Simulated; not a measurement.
# Si3NiP4: the cell at several levels of theory, part 2 of 2

Plane waves. The steps go on from the part before.

## (3) r2SCAN: cell and atoms

Start: the result of step 2.

input.yaml reads:

```yaml
crystal:
  lattice:
    - [-2.6042360082, 2.6042360082, 5.2193366982]
    - [2.6042360082, -2.6042360082, 5.2193366982]
    - [2.6042360082, 2.6042360082, -5.2193366982]
  atoms:
    - { symbol: Si, position: [0.25, 0.75, 0.5] }
    - { symbol: Si, position: [0.5, 0.5, 0.0] }
    - { symbol: Si, position: [0.75, 0.25, 0.5] }
    - { symbol: Ni, position: [0.0, 0.0, 0.0] }
    - { symbol: P, position: [0.6399983882, 0.6399983882, 0.5170346408] }
    - { symbol: P, position: [0.1229637474, 0.1229637474, 0.4829653592] }
    - { symbol: P, position: [0.8770362526, 0.3600016118, 0.0] }
    - { symbol: P, position: [0.3600016118, 0.8770362526, 0.0] }
kpoints:
  mp_grid: { grid: [6, 6, 6] }
hamiltonian:
  xc: r2scan
scf:
  occupations: { method: fermi_dirac, width: 0.02 }
relax:
  f_tol: 0.005
  cell: {}
output:
  write_density: true
  write_potential: true
  elf: true
  volumetric_format: npy
```

Started as:

```bash
dft run input.yaml --threads 4 --pin off --max-ram 5529MiB --backend cpu --events-out ev --progress --plain --runs-dir out
```

The log of the run:

```text
Warning: RAYON_NUM_THREADS=4 ignored (pool sized by the plan → 4); use --threads N
Engine: dft, x86_64-unknown-linux-gnu
Pseudopotentials: kind: paw
Pseudopotential: Si, paw, valence charge 4, recommended cutoff 500 eV (meta_gga), Si.paw
Pseudopotential: Ni, paw, valence charge 18, recommended cutoff 500 eV (meta_gga), Ni.paw
Pseudopotential: P, paw, valence charge 5, recommended cutoff 500 eV (meta_gga), P.paw
Functional definition: r2SCAN
  parameter k0 = 0.174
  parameter k1 = 0.065
  parameter a1 = 4.9479
  exchange = r2scan_x(k0 = k0, k1 = k1, a1 = a1)
  correlation = r2scan_c
Crystal: 8 atoms, lattice volume = 141.591 Å³
Basis set: ecut = 500 eV, 3611 PW (Γ), exchange–correlation on 192×192×192 points (64 copies of the dense FFT grid, shifted against one another)
Bands: 33, of which v1, the nominal top of the filled ones, is band 25 counted from 1 (24 counted from 0)
Symmetry: 8 space group operations
Space group: I-42m (ITA 121), of the structure as read, at distance tolerance 5.2e-5 Å
k-points: 30 of 216 (time reversal used)
Non-local potential: Si, projectors of the file, l = 0: 2, l = 1: 2, l = 2: 2
Non-local potential: Ni, projectors of the file, l = 0: 3, l = 1: 2, l = 2: 3, l = 3: 1
Non-local potential: P, projectors of the file, l = 0: 2, l = 1: 2, l = 2: 2
PAW form: soft (Blöchl's): semilocal exchange-correlation on the pseudo side does not see the compensation charge
PAW frozen core: Si, regenerated for the run's functional (the file was generated under x = pbe(κ = 0.804, μ = 0.2195149727645171), c = pbe(β = 0.06672455060314922))
PAW frozen core: Ni, regenerated for the run's functional (the file was generated under x = pbe(κ = 0.804, μ = 0.2195149727645171), c = pbe(β = 0.06672455060314922))
PAW frozen core: P, regenerated for the run's functional (the file was generated under x = pbe(κ = 0.804, μ = 0.2195149727645171), c = pbe(β = 0.06672455060314922))
PAW one-centre angular grid: Si, 302 points (default); XC on 160 Gauss nodes
PAW one-centre angular grid: Ni, 590 points (default); XC on 160 Gauss nodes
PAW one-centre angular grid: P, 302 points (default); XC on 160 Gauss nodes
Initial density: superposition of atomic densities (neutral atoms: chi_scale 0, normalization atom), corrected by the library's trained network
Initial wavefunctions: pseudopotential atomic-orbital guess
Functional: x = r2scan, c = r2scan; τ floored in thin density (d = 2e-4 eV/Å³)
SCF iter   1: F=—  HF=-10801.436709 eV  |F-HF|=—  |Δ(HF+E_count)|=         —  Δρ=2.16e-2  dr2=6.60e-1  dr2_τ=1.11e-1  ethr=1.77e-3  ⟨swp⟩=9.2  Hψ=5827  notcnv=0  defer=1
preconditioner: auto → Resta (q_TF=auto, 2.294 Å⁻¹)  ε∞=6.6  [insulator: Δε(μ)=0.572 eV  Ē_g=8.524 eV  σ=0.020 eV  W_gap=1.00  n_scr=30 (ndim 8)  ℏωp=20.2 eV  f_vac=0.000  D(μ)=0.00/eV (n_scr^D=0)  ε∞_Penn≈6.6]
SCF iter   2: F=—  HF=-10801.804444 eV  |F-HF|=—  |Δ(HF+E_count)|=   3.68e-1  Δρ=6.17e-2  dr2=4.29e0  dr2_τ=1.62e-2  ethr=1.32e-3  ⟨swp⟩=3.4  Hψ=2120  notcnv=0  defer=67  recentre
SCF iter   3: F=—  HF=-10801.512859 eV  |F-HF|=—  |Δ(HF+E_count)|=   2.92e-1  Δρ=7.92e-3  dr2=9.41e-2  dr2_τ=3.07e-4  ethr=1.32e-3  ⟨swp⟩=2.5  Hψ=1688  notcnv=0  defer=71
SCF iter   4: F=—  HF=-10801.505604 eV  |F-HF|=—  |Δ(HF+E_count)|=   7.25e-3  Δρ=3.44e-3  dr2=1.03e-2  dr2_τ=5.11e-5  ethr=1.88e-4  ⟨swp⟩=2.2  Hψ=1311  notcnv=0  defer=71
SCF iter   5: F=—  HF=-10801.504891 eV  |F-HF|=—  |Δ(HF+E_count)|=   7.13e-4  Δρ=2.32e-3  dr2=5.83e-3  dr2_τ=4.52e-5  ethr=2.06e-5  ⟨swp⟩=2.8  Hψ=1486  notcnv=0  defer=71
SCF iter   6: F=—  HF=-10801.505102 eV  |F-HF|=—  |Δ(HF+E_count)|=   2.10e-4  Δρ=2.22e-3  dr2=6.97e-3  dr2_τ=7.38e-5  ethr=1.17e-5  ⟨swp⟩=2.0  Hψ=1413  notcnv=0  defer=71
SCF iter   7: F=—  HF=-10801.504742 eV  |F-HF|=—  |Δ(HF+E_count)|=   3.59e-4  Δρ=1.10e-3  dr2=1.69e-3  dr2_τ=7.18e-6  ethr=1.17e-5  ⟨swp⟩=1.0  Hψ=940  notcnv=0  defer=71
SCF iter   8: F=—  HF=-10801.504629 eV  |F-HF|=—  |Δ(HF+E_count)|=   1.13e-4  Δρ=2.08e-4  dr2=7.44e-5  dr2_τ=3.76e-7  ethr=3.37e-6  ⟨swp⟩=1.5  Hψ=1056  notcnv=0  defer=71
SCF iter   9: F=—  HF=-10801.504616 eV  |F-HF|=—  |Δ(HF+E_count)|=   1.31e-5  Δρ=2.48e-5  dr2=1.50e-6  dr2_τ=7.88e-9  ethr=1.49e-7  ⟨swp⟩=2.0  Hψ=1347  notcnv=0  defer=71
SCF iter  10: F=-10801.504617 eV  HF=-10801.504617 eV  |F-HF|=2.16e-8  |Δ(HF+E_count)|=   2.72e-7  Δρ=4.57e-6  dr2=4.46e-8  dr2_τ=3.57e-10  ethr=2.00e-10  ⟨swp⟩=9.7  Hψ=8263  notcnv=0
SCF 1 converged in 10 iterations: F = -10801.504617 eV  dr2 = 4.46e-8
relax step   1: F+E_penalty+E_count = -10801.50461658 eV  Δ(F+E_penalty+E_count) = +0.000e0 eV  max|allowed force component| = 3.367e-2 eV/Å  Δτ_max = 0.0000 Å  P = -2.385 GPa  Ω = 141.591 Å³  (10 SCF iters, dr2 threshold 1.00e-7 eV, accepted)
Crystal: 8 atoms, lattice volume = 139.532 Å³
Basis set: ecut = 500 eV, 3571 PW (Γ), exchange–correlation on 192×192×192 points (64 copies of the dense FFT grid, shifted against one another)
Initial density: handed on by an earlier stage of this run
Initial wavefunctions: those handed on with the density
iter 1 solved again at ethr=5.08e-6 eV; its pass at ethr=3.10e-3 eV (dr2=2.54e-3 eV) is discarded
SCF iter   1: F=—  HF=-10801.519867 eV  |F-HF|=—  |Δ(HF+E_count)|=         —  Δρ=1.04e-3  dr2=2.65e-3  dr2_τ=2.88e-3  ethr=5.08e-6  ⟨swp⟩=3.2  Hψ=5985  notcnv=0
preconditioner: auto → Resta (q_TF=auto, 2.299 Å⁻¹)  ε∞=6.7  [insulator: Δε(μ)=0.453 eV  Ē_g=8.528 eV  σ=0.020 eV  W_gap=1.00  n_scr=30 (ndim 8)  ℏωp=20.4 eV  f_vac=0.000  D(μ)=0.00/eV (n_scr^D=0)  ε∞_Penn≈6.7]
SCF iter   2: F=—  HF=-10801.525879 eV  |F-HF|=—  |Δ(HF+E_count)|=   6.01e-3  Δρ=1.37e-3  dr2=1.96e-3  dr2_τ=2.22e-5  ethr=5.08e-6  ⟨swp⟩=2.0  Hψ=1826  notcnv=0
SCF iter   3: F=—  HF=-10801.526526 eV  |F-HF|=—  |Δ(HF+E_count)|=   6.48e-4  Δρ=2.81e-3  dr2=9.40e-3  dr2_τ=2.21e-5  ethr=3.92e-6  ⟨swp⟩=2.0  Hψ=1949  notcnv=0  recentre
SCF iter   4: F=—  HF=-10801.525746 eV  |F-HF|=—  |Δ(HF+E_count)|=   7.81e-4  Δρ=5.05e-4  dr2=3.27e-4  dr2_τ=1.27e-6  ethr=3.92e-6  ⟨swp⟩=2.0  Hψ=1518  notcnv=0
SCF iter   5: F=—  HF=-10801.525709 eV  |F-HF|=—  |Δ(HF+E_count)|=   3.70e-5  Δρ=8.20e-5  dr2=9.40e-6  dr2_τ=5.03e-7  ethr=6.54e-7  ⟨swp⟩=2.1  Hψ=1423  notcnv=0
SCF iter   6: F=—  HF=-10801.525710 eV  |F-HF|=—  |Δ(HF+E_count)|=   8.95e-7  Δρ=2.61e-5  dr2=1.15e-6  dr2_τ=2.77e-8  ethr=1.88e-8  ⟨swp⟩=2.0  Hψ=1610  notcnv=0
SCF iter   7: F=-10801.525710 eV  HF=-10801.525710 eV  |F-HF|=4.78e-7  |Δ(HF+E_count)|=   3.73e-7  Δρ=2.07e-5  dr2=5.99e-7  dr2_τ=7.22e-9  ethr=1.60e-9  ⟨swp⟩=10.8  Hψ=7473  notcnv=0
SCF 2 converged in 7 iterations: F = -10801.525710 eV  dr2 = 5.99e-7
relax step   2: F+E_penalty+E_count = -10801.52570972 eV  Δ(F+E_penalty+E_count) = -2.109e-2 eV  max|allowed force component| = 1.461e-2 eV/Å  Δτ_max = 0.0011 Å  P = -0.787 GPa  Ω = 139.532 Å³  energy of the carried Pulay correction = +4.103e-4 eV  (7 SCF iters, dr2 threshold 8.00e-7 eV, accepted)
Crystal: 8 atoms, lattice volume = 138.540 Å³
Basis set: ecut = 500 eV, 3515 PW (Γ), exchange–correlation on 192×192×192 points (64 copies of the dense FFT grid, shifted against one another)
iter 1 solved again at ethr=1.13e-6 eV; its pass at ethr=3.10e-3 eV (dr2=5.64e-4 eV) is discarded
SCF iter   1: F=—  HF=-10801.526907 eV  |F-HF|=—  |Δ(HF+E_count)|=         —  Δρ=5.11e-4  dr2=6.28e-4  dr2_τ=6.95e-4  ethr=1.13e-6  ⟨swp⟩=2.7  Hψ=5582  notcnv=0
preconditioner: auto → Resta (q_TF=auto, 2.302 Å⁻¹)  ε∞=6.7  [insulator: Δε(μ)=0.444 eV  Ē_g=8.562 eV  σ=0.020 eV  W_gap=1.00  n_scr=30 (ndim 8)  ℏωp=20.4 eV  f_vac=0.000  D(μ)=0.00/eV (n_scr^D=0)  ε∞_Penn≈6.7]
SCF iter   2: F=—  HF=-10801.528341 eV  |F-HF|=—  |Δ(HF+E_count)|=   1.43e-3  Δρ=6.74e-4  dr2=4.66e-4  dr2_τ=5.19e-6  ethr=1.13e-6  ⟨swp⟩=2.0  Hψ=1816  notcnv=0
SCF iter   3: F=—  HF=-10801.528515 eV  |F-HF|=—  |Δ(HF+E_count)|=   1.74e-4  Δρ=1.45e-3  dr2=2.47e-3  dr2_τ=5.90e-6  ethr=9.31e-7  ⟨swp⟩=2.0  Hψ=1943  notcnv=0  recentre
SCF iter   4: F=—  HF=-10801.528310 eV  |F-HF|=—  |Δ(HF+E_count)|=   2.06e-4  Δρ=2.39e-4  dr2=7.47e-5  dr2_τ=3.08e-7  ethr=9.31e-7  ⟨swp⟩=2.1  Hψ=1535  notcnv=0
SCF iter   5: F=—  HF=-10801.528304 eV  |F-HF|=—  |Δ(HF+E_count)|=   5.43e-6  Δρ=3.97e-5  dr2=2.25e-6  dr2_τ=1.19e-7  ethr=1.49e-7  ⟨swp⟩=2.3  Hψ=1465  notcnv=0
SCF iter   6: F=-10801.528305 eV  HF=-10801.528304 eV  |F-HF|=3.43e-8  |Δ(HF+E_count)|=   2.74e-7  Δρ=1.31e-5  dr2=2.32e-7  dr2_τ=6.85e-9  ethr=1.60e-9  ⟨swp⟩=11.1  Hψ=8747  notcnv=0
SCF 3 converged in 6 iterations: F = -10801.528305 eV  dr2 = 2.32e-7
  Residual-converged pass: ⟨swp⟩=1.1  Hψ=1112  notcnv=0  max |occ|·‖R‖ = 7.1e-9 eV (tolerance 1.0e-8 eV)  dr2=2.32e-7  dr2_τ=6.85e-9  dr2_onsite=1.47e-8  max |Δocc| = 1.8e-17
relax step   3: F+E_penalty+E_count = -10801.52830450 eV  Δ(F+E_penalty+E_count) = -2.595e-3 eV  max|allowed force component| = 1.270e-3 eV/Å  Δτ_max = 0.0010 Å  P = +0.032 GPa  Ω = 138.540 Å³  energy of the carried Pulay correction = +6.102e-4 eV  (6 SCF iters, dr2 threshold 8.00e-7 eV, accepted)
Initial wavefunctions: pseudopotential atomic-orbital guess (no wavefunctions were taken with the density)
iter 1 solved again at ethr=5.39e-6 eV; its pass at ethr=3.10e-3 eV (dr2=2.70e-3 eV) is discarded
SCF iter   1: F=—  HF=-10801.527723 eV  |F-HF|=—  |Δ(HF+E_count)|=         —  Δρ=3.50e-5  dr2=6.62e-7  dr2_τ=3.22e-7  ethr=5.39e-6  ⟨swp⟩=3.1  Hψ=8475  notcnv=0
eigensolver tolerance schedule: the retry pair's looser diagonalisation over-reported the residual by 4072.46 of it (diagonalisation noise at an unbounded share of the residual, at the tolerance the schedule requests for it); recorded, not acted on — ethr = c·dr2/N_el stays at c = 1.0e-1
preconditioner: auto → Resta (q_TF=auto, 2.302 Å⁻¹)  ε∞=6.7  [insulator: Δε(μ)=0.440 eV  Ē_g=8.557 eV  σ=0.020 eV  W_gap=1.00  n_scr=30 (ndim 8)  ℏωp=20.4 eV  f_vac=0.000  D(μ)=0.00/eV (n_scr^D=0)  ε∞_Penn≈6.7]
SCF iter   2: F=—  HF=-10801.527708 eV  |F-HF|=—  |Δ(HF+E_count)|=   1.49e-5  Δρ=5.42e-5  dr2=2.75e-6  dr2_τ=4.88e-8  ethr=1.32e-9  ⟨swp⟩=3.4  Hψ=2454  notcnv=0
SCF iter   3: F=—  HF=-10801.527709 eV  |F-HF|=—  |Δ(HF+E_count)|=   4.30e-7  Δρ=6.43e-5  dr2=4.77e-6  dr2_τ=2.48e-8  ethr=1.32e-9  ⟨swp⟩=2.0  Hψ=1740  notcnv=0
SCF iter   4: F=—  HF=-10801.527708 eV  |F-HF|=—  |Δ(HF+E_count)|=   4.47e-7  Δρ=5.49e-6  dr2=4.70e-8  dr2_τ=1.42e-9  ethr=1.32e-9  ⟨swp⟩=2.0  Hψ=1710  notcnv=0
SCF iter   5: F=—  HF=-10801.527708 eV  |F-HF|=—  |Δ(HF+E_count)|=   1.20e-8  Δρ=5.67e-6  dr2=4.14e-8  dr2_τ=2.39e-10  ethr=9.39e-11  ⟨swp⟩=1.9  Hψ=1140  notcnv=0
SCF iter   6: F=—  HF=-10801.527708 eV  |F-HF|=—  |Δ(HF+E_count)|=  9.86e-10  Δρ=1.77e-6  dr2=3.71e-9  dr2_τ=2.48e-11  ethr=8.29e-11  ⟨swp⟩=2.0  Hψ=1160  notcnv=0
SCF iter   7: F=—  HF=-10801.527708 eV  |F-HF|=—  |Δ(HF+E_count)|=  1.02e-10  Δρ=4.01e-7  dr2=2.69e-10  dr2_τ=3.87e-12  ethr=7.41e-12  ⟨swp⟩=2.0  Hψ=1260  notcnv=0
SCF iter   8: F=-10801.527708 eV  HF=-10801.527708 eV  |F-HF|=9.09e-12  |Δ(HF+E_count)|=  1.64e-11  Δρ=9.82e-8  dr2=1.43e-11  dr2_τ=6.48e-13  ethr=1.00e-12  ⟨swp⟩=7.9  Hψ=5722  notcnv=0
SCF 4 converged in 8 iterations: F = -10801.527708 eV  dr2 = 1.43e-11
relax step   4: F+E_penalty+E_count = -10801.52770835 eV  Δ(F+E_penalty+E_count) = +5.961e-4 eV  max|allowed force component| = 1.277e-3 eV/Å  Δτ_max = 0.0000 Å  P = +0.030 GPa  Ω = 138.540 Å³  stress off target by 4.02e-2 GPa  SCF on the basis re-selected at this cell (its energy is not comparable with the rows above)  (8 SCF iters)
basis re-selected at this cell: Δ(F+E_penalty+E_count) = +5.961e-4 eV, ΔP = -0.002 GPa vs the last step (what re-selecting the basis moved, of the pressure what is left beyond the Pulay correction that the steps carried, after the strain that the cell walked since its last selection, with what the two solves' SCF thresholds leave and, on support functions, any second-order correction that the steps lacked; it is no measure of the basis error at this ecutwfc). This SCF's stress stands 4.02e-2 GPa from its target on what of the cell is left free (relax.cell.stress_tol is 5.00e-2 GPa) and its largest allowed force component is 1.28e-3 eV/Å (relax.f_tol is 5.00e-3 eV/Å): within both
SCF converged after 8 iterations
Free energy (F): -10801.527708 eV
Harris-Foulkes:  -10801.527708 eV  (|F-HF|=9.09e-12)
Internal energy: -10801.527708 eV  (E = F + TS)
E sigma→0 (E₀):  -10801.527708 eV
Entropy (-TS):   -0.000000 eV (-0.000 meV/atom)
Fermi energy:    9.021358 eV
--- Per-component energies (eV) ---
  E_band       = -415.728476
  E_kinetic    = 695.709499
  E_local      = -6240.366447  (includes V_loc(G=0)·N_el)
  E_nonlocal   = 845.266613
  E_hartree    = 2695.722079
  E_xc         = -471.804139
  E_vxc        = -534.602084  (∫ρ·V_xc dr)
  E_paw        = -5506.045711  (= ΣΔE_a)
  E_vpaw       = -600.352872  (= ΣTr[D̂ρ^β])
  E_aug_tail   = 0.000254  (compensation charges beyond the density's cutoff)
  E_vtau       = 27.172171  (kinetic-family band-sum trace: ∫τ·v_τ [+ j·A + Jᵃ·Aᵃ] dr)
  E_ewald      = -2819.117119
  E_core_change = -0.892736  (= ΣΔE_core)
  E_smearing   = -0.000000  (= −TS)
  E_closure    = 0.000000  (closes the sum)
  Σ components = -10801.527708   (vs F -10801.527708, Δ=0.00e0)
--- Forces (eV/Å), atoms counted from 1 ---
  atom   1  Si    -0.00000000    -0.00000000     0.00000000
  atom   2  Si     0.00000000     0.00000000     0.00000000
  atom   3  Si    -0.00000000     0.00000000     0.00000000
  atom   4  Ni     0.00000000     0.00000000     0.00000000
  atom   5  P      0.00004670     0.00004670     0.00127667
  atom   6  P     -0.00004670    -0.00004670     0.00127667
  atom   7  P     -0.00004670     0.00004670    -0.00127667
  atom   8  P      0.00004670    -0.00004670    -0.00127667
  max |Σ_I F_I| component: 5.72e-17 eV/Å
--- Stress (GPa, compression-positive) ---
        0.025535       0.000000       0.000000
        0.000000       0.025535      -0.000000
        0.000000      -0.000000       0.040236
  P = ⅓ Tr σ = 0.0304 GPa (0.304 kbar)
--- Band table (eV; the first three rows and the last of 30) ---
  k-point 0: bands = ["-97.9339", "-56.8787", "-56.8787", "-56.8501", "-6.4506", "-2.9984", "-2.9087", "-2.9087", "-0.9813", "-0.7155", "2.2307", "2.3797", "3.0901", "3.0901", "3.4351", "4.3401", "4.3401", "5.3487", "5.5618", "5.5618", "6.5149", "7.1424", "8.3991", "8.8047", "8.8047", "9.4334", "9.7172", "11.0624", "11.0624", "11.3053", "11.4351", "12.4682", "12.4682"]
  k-point 1: bands = ["-97.9339", "-56.8787", "-56.8787", "-56.8501", "-6.1982", "-3.4266", "-3.2418", "-2.9841", "-0.7529", "-0.3756", "1.8070", "2.4823", "2.9621", "3.4847", "3.8137", "4.3986", "4.5407", "5.0516", "5.3579", "5.5452", "6.7192", "7.1590", "7.7534", "8.0132", "8.7397", "9.5795", "11.1150", "11.1328", "11.3632", "11.6448", "11.7640", "12.1855", "12.2727"]
  k-point 2: bands = ["-97.9339", "-56.8787", "-56.8787", "-56.8501", "-5.4843", "-4.0773", "-3.7937", "-3.2209", "-0.4058", "-0.3339", "1.1550", "2.3954", "3.2648", "3.9151", "4.3634", "4.6652", "4.9996", "5.0786", "5.1623", "5.4444", "6.8571", "7.1754", "7.5312", "7.8989", "8.6149", "10.0149", "10.6632", "11.1323", "11.4906", "12.0598", "12.2272", "12.5008", "12.7837"]
  k-point 29: bands = ["-97.9339", "-56.8787", "-56.8787", "-56.8501", "-5.4666", "-5.1523", "-2.9837", "-2.9837", "-1.0074", "0.5090", "2.7104", "3.6311", "3.8870", "3.8870", "4.1284", "4.4888", "4.4888", "4.4964", "5.3232", "5.3232", "6.3079", "6.5374", "7.7436", "7.7436", "7.8700", "9.2444", "9.3517", "9.3517", "9.5977", "9.9600", "10.4664", "11.7009", "12.7388"]
--- Relaxed structure (3 steps of the walk, 3 accepted, 1 SCFs on fresh bases) ---
  F+E_penalty+E_count = -10801.52770835 eV   max|allowed force component| = 1.277e-3 eV/Å   (the final SCF, on the basis selected at the relaxed cell)
  cell:  # Å, volume = 138.5402 Å³
    - [-2.584783773571999, 2.584783773571999, 5.184027327905503]
    - [2.584783773571999, -2.584783773571999, 5.184027327905503]
    - [2.584783773571999, 2.584783773571999, -5.184027327905503]
  atoms:
    - { symbol: Si, position: [0.24999999999999997, 0.7499999999999999, 0.49999999999999994] }
    - { symbol: Si, position: [0.49999999999999994, 0.49999999999999994, -7.806047789100072e-21] }
    - { symbol: Si, position: [0.7499999999999999, 0.24999999999999997, 0.49999999999999994] }
    - { symbol: Ni, position: [-6.491498795595369e-22, -8.455197668659036e-21, -7.8060477890995e-21] }
    - { symbol: P, position: [0.6402366712095595, 0.6402366712095595, 0.5176016578153181] }
    - { symbol: P, position: [0.12263501339424142, 0.12263501339424142, 0.4823983421846818] }
    - { symbol: P, position: [0.8773649866057585, 0.3597633287904405, 0.0] }
    - { symbol: P, position: [0.3597633287904405, 0.8773649866057585, 0.0] }
```

Wall time 11 s (4 threads of AMD EPYC 9R45 (Zen 5), shared host); peak memory 1 GiB.

Ionic steps:

| step | energy change (meV/atom) | largest force (eV/Å) | pressure (GPa) | volume (Å³/atom) |
| --- | --- | --- | --- | --- |
| 1 | 0.0 | 0.0337 | -2.38 | 17.699 |
| 2 | -2.6 | 0.0146 | -0.79 | 17.442 |
| 3 | -3.0 | 0.0013 | 0.03 | 17.318 |
| 4 | -2.9 | 0.0013 | 0.03 | 17.318 |

Step 4 solves the same cell on a plane-wave basis chosen anew, so the energy can jump there without a move.

The table lists every geometry solved, with passes on a fresh basis, whose energies don't compare exactly with the rows above.

|  | before | after | change |
| --- | --- | --- | --- |
| a (Å) | 5.208 | 5.170 | -0.75 % |
| c (Å) | 10.439 | 10.368 | -0.68 % |
| volume (Å³/atom) | 17.699 | 17.318 | -2.15 % |
| shortest distance (Å) | 2.167 | 2.150 | -0.79 % |
| space group | I-42m | I-42m | same |

Axes a, b and c in the maps are those of this run's conventional cell (a, b, c = 5.170, 5.170, 10.368 Å).

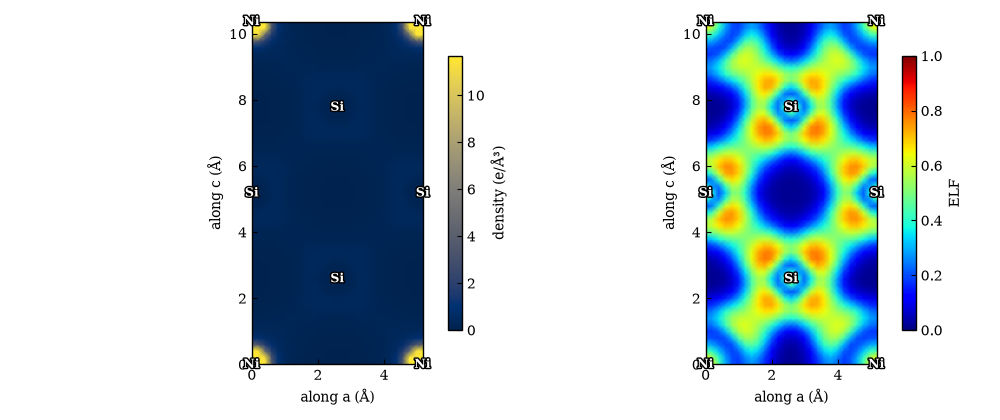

Density (left) and ELF (right) in a lattice plane of the grid's cell (edges 5.17 and 10.37 Å, at 0.000 of the third edge), which holds Si and Ni. Only atoms in the plane are labelled; the density scale stops at 11.68 e/Å³. Both are smooth fields of the valence electrons: close to the nuclei they are not physical.

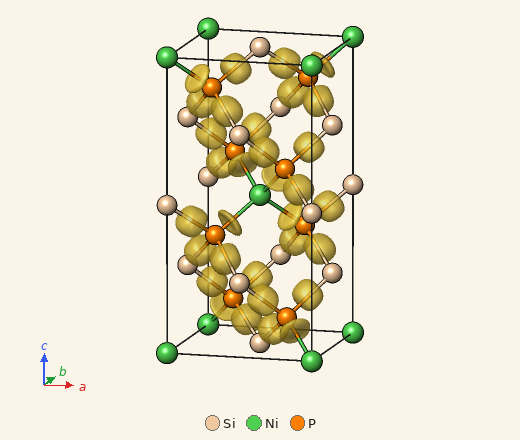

Surface of ELF = 0.84, drawn in one cell.

Maxima of ELF outside the ion cores: 0.94 on the Si–P line, 1.0 Å from Si; 0.90 on the P–Ni line, 0.8 Å from P.

## (4) All levels compared

The summary covers parts 1 to 2.

```
 level  a (Å)   c (Å)  volume (Å³/atom)  space group  SCF geometries
   PBE  5.208  10.439            17.699        I-42m               6
r2SCAN  5.170  10.368            17.318        I-42m               4
```

From the start to the first minimum the volume moved by +2.5 %. The volume runs from r2SCAN (least) to PBE (most), a spread of 2.2 %, or 0.7 % in length if all axes shared it alike.
